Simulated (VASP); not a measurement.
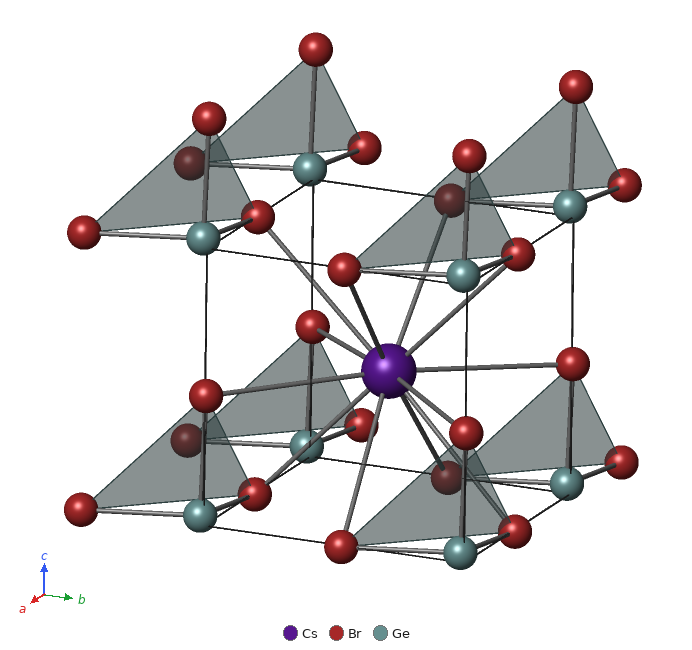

Polyhedral drawing of the structure, looking slightly off an axis. The lines enclose the unit cell; boundary atoms appear with their images. Some atoms of the next cells are drawn as well.

Describe the arrangement of the atoms.

- Formula: CsGeBr3.
- Symmetry: P1 (translations only).
- It is a distorted form of a primitive cubic structure, space group Pm-3m (No. 221) within 0.60 Å: cubic perovskite.
- The cell has 5 atoms, namely 1 Cs, 1 Ge, 3 Br.

Starting structure: a structure listed in the Materials Project. The cell was then strained or its atoms displaced on purpose. A calculation with VASP used it as input.

Cost: the PBE single point behind this (5 atoms in its input) needed 2.8 min on one MPI rank of Intel Xeon Platinum 8488C. The command was `mpirun -np 1 vasp_std`. The host was shared with other jobs, which can slow a run.
